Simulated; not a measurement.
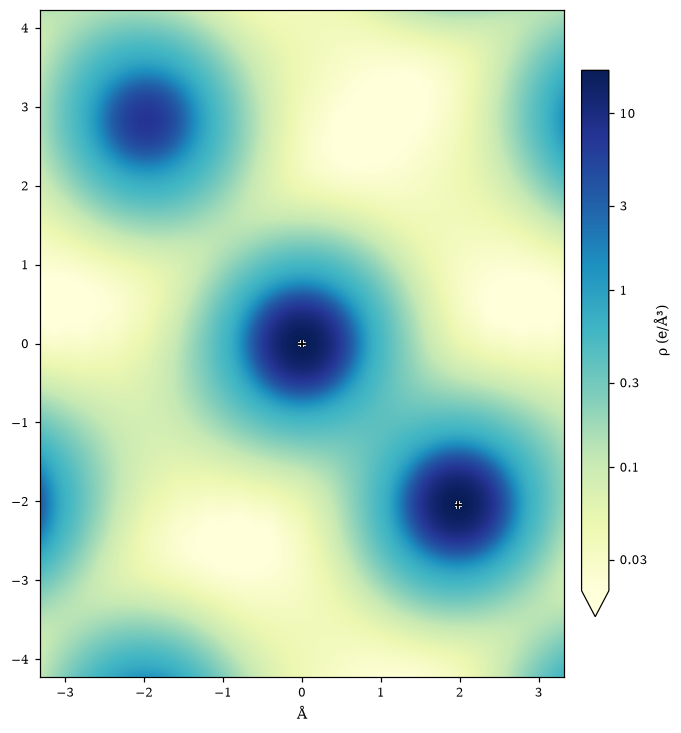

The valence pseudo-density on a plane through atoms (crosses mark nuclei in the plane).

The calculation used DFT, PBE, plane waves, PAW.

Candidates:
A. ZnSe, a = 4.01 Å, b = 4.01 Å, c = 5.58 Å, α = 90.00°, β = 90.00°, γ = 90.00°. Space group I-4m2; started from the measured structure prototype, which need not be the ambient phase; changed on purpose from its base cell (uniaxial x strain -1.6%); computed pressure about 3 GPa in this cell.
B. Te, a = 4.47 Å, b = 4.47 Å, c = 5.95 Å, α = 90.00°, β = 90.00°, γ = 120.00°. Space group P3₁21; a cell that goes back to a database of computed crystals (as listed there, or changed since), not necessarily the ambient phase; started from the database structure prototype, which need not be the ambient phase.
C. Al2O3, a = 4.76 Å, b = 4.76 Å, c = 12.99 Å, α = 90.00°, β = 90.00°, γ = 120.00°. Space group R-3c; started from the corundum prototype, which need not be the ambient phase; computed pressure about 8 GPa in this cell.

Question: Which candidate gave the map?

Answer: Candidate B: Te on the (110) plane of the conventional cell, which holds Te. Te–Te (2.85 Å): ρ at the midpoint is about 0.4 e/Å³.

Wall-clock times: PBE single point (2 runs, 2 to 3 atoms), 0.65 to 2.6 s each; PBE band structure (10 atoms), 3.1 s. They ran on 4 threads of AMD EPYC 9R45 (Zen 5) or Arm Neoverse V1. This isn't a like-for-like benchmark. The hosts were shared, so the times are rough. The program was a development build.
